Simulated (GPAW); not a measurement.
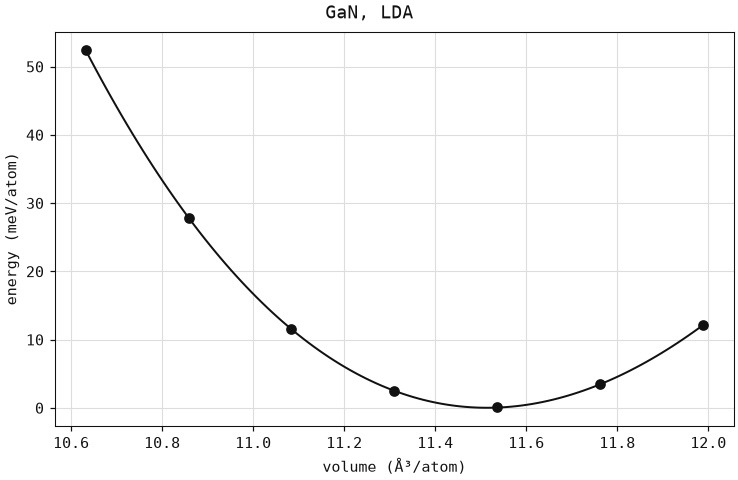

The plot gives the computed energy against volume for GaN, space group P6_3mc (No. 186).

The given structure:
```
CELL_PARAMETERS angstrom
3.18000 0.00000 0.00000
-1.59000 2.75396 0.00000
0.00000 0.00000 5.16600
ATOMIC_POSITIONS crystal
Ga 0.66667 0.33333 0.50000
Ga 0.33333 0.66667 0.00000
N 0.66667 0.33333 0.87500
N 0.33333 0.66667 0.37500
```

Computed with GPAW 26.7.0: PAW DFT in plane waves, on a grid or in atomic orbitals, no spin polarisation; energies at scaled volumes of the given cell, shape and fractions fixed, counted from the fit's minimum, third-order Birch-Murnaghan fit. Level: LDA.

k mesh 8×8×4; occupations Fermi–Dirac; smearing width 0.05 eV; potentials GPAW PAW data sets (gpaw data 1.2.1); wave cutoff 800 eV; program settings basis pw.

This calculation gives: equilibrium volume 11.51 Å³/atom and bulk modulus 214 GPa.

Now Ga is replaced by Al on all its sites, which gives AlN in the same structure. The second calculation uses k mesh 8×8×5. What happens?

The equilibrium volume falls from 11.51 to 10.29 Å³/atom (−11 %) and the bulk modulus hardly changes (214 and 213 GPa).

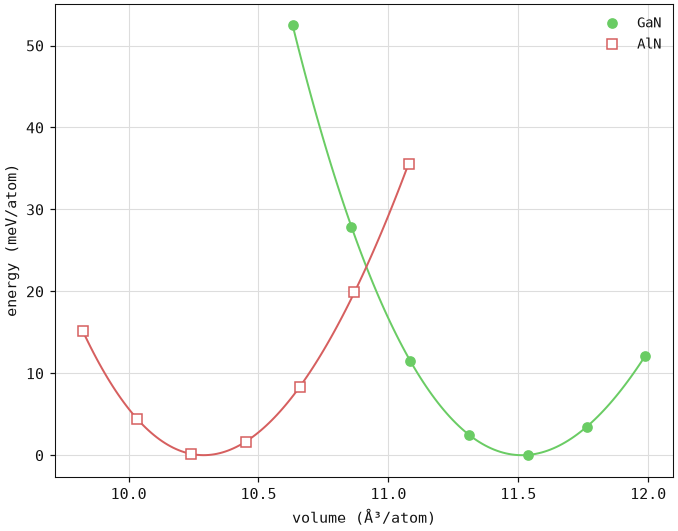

The two results together.

For both, limits of the calculation: the atomic fractions, and in a volume scan the shape, are frozen while scaling, which makes layered, chain and framework solids too stiff.

V0 and the bulk modulus come from third-order Birch–Murnaghan fits.

Timing: of two timed runs behind this (LDA equation of state; inputs of 4 atoms), the shorter needed 3.5 min of wall time and the longer 3.6 min, on one thread of Arm Neoverse V1 or Intel Xeon Platinum 8259CL (Skylake/Cascade Lake). The hosts were shared, so the times are rough.
